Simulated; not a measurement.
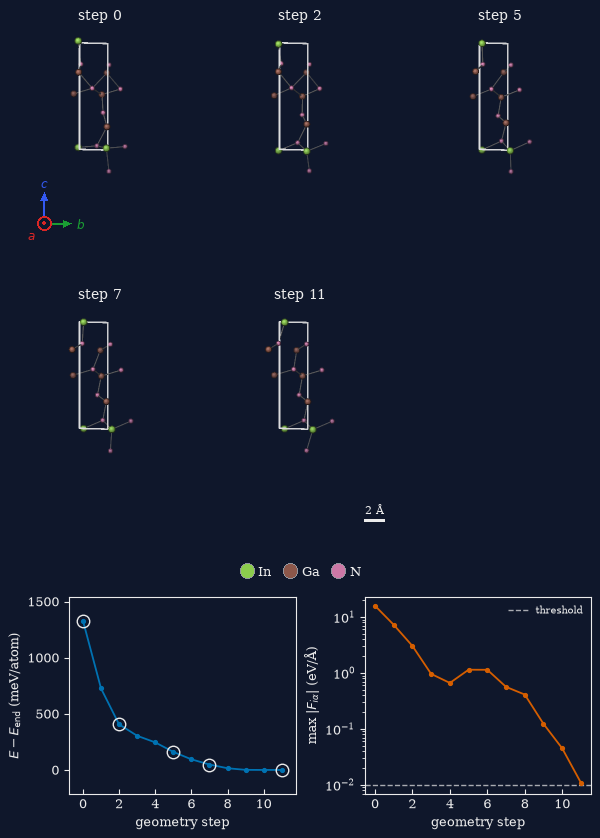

Frames of a relaxation of a crystal of InGa3N4 (set up in P1), marked on the history of the run. A ball-and-stick model of the cell of the calculation, reduced to other axes, seen along the a axis. Lengths and directions refer to the drawn axes.

Case: all atoms moved at random, sigma 0.4 Å for each component, cell strained at random, sigma 0.01; relaxed back.

Theory: DFT PBEsol, scalar-relativistic, plane waves, PAW. Set-up: plane-wave cutoff 420 eV; k-point mesh 12 × 12 × 4; occupations gaussian; smearing width 0.05 eV; no spin polarisation; atoms relaxed in a fixed cell; force threshold 0.01 eV/Å; at most 80 steps.

> Describe the path.

The run was cut off at its time limit before the relaxation converged, so the last structure is only a point on the way. Over 11 geometry steps the energy falls by 1330 meV per atom. Largest force component: 16 eV/Å at the start, 0.011 eV/Å at the end. A Ga atom moves most: 1.14 Å roughly along −b. Largest moves by element: Ga 1.14 Å, N 0.92 Å, In 0.73 Å. The cell doesn't change. Some distances before and after: Ga–N 2.250 → 3.643 Å, Ga–N 2.809 → 2.000 Å, Ga–In 2.538 → 3.316 Å, Ga–N 2.864 → 2.088 Å. New near contacts form, among them: Ga–N (2.53 → 1.98 Å), Ga–N (2.81 → 2.00 Å), Ga–N (2.86 → 2.09 Å). Near contacts open, among them: Ga–N (2.25 → 3.64 Å). Among the angles between lasting bonds that change: Ga–N–Ga 155.1° → 105.9°, N–In–N 89.9° → 129.9°, In–N–Ga 72.0° → 109.8°. The space group stays P1 (No. 1). The run took 16 min on 2 threads of Arm Neoverse V1, with other jobs on the host, peak memory 1.2 GiB. From step 0 to 2: an N atom moves most (0.34 Å), energy −924 meV per atom. From step 2 to 5: an N atom moves most (0.50 Å), energy −245 meV per atom. From step 5 to 7: a Ga atom moves most (0.39 Å), energy −113 meV per atom. From step 7 to 11: an N atom moves most (0.44 Å), energy −48.2 meV per atom.

| step | E − E(0), meV/atom | largest force component, eV/Å |
| --- | --- | --- |
| 0 | 0.00 | 15.9602 |
| 1 | -603.81 | 7.2899 |
| 2 | -923.90 | 3.0462 |
| 3 | -1025.46 | 0.9636 |
| 4 | -1084.38 | 0.6641 |
| 5 | -1169.06 | 1.1450 |
| 6 | -1235.21 | 1.1415 |
| 7 | -1281.67 | 0.5650 |
| 8 | -1314.57 | 0.4116 |
| 9 | -1329.08 | 0.1232 |
| 10 | -1329.82 | 0.0449 |
| 11 | -1329.85 | 0.0109 |
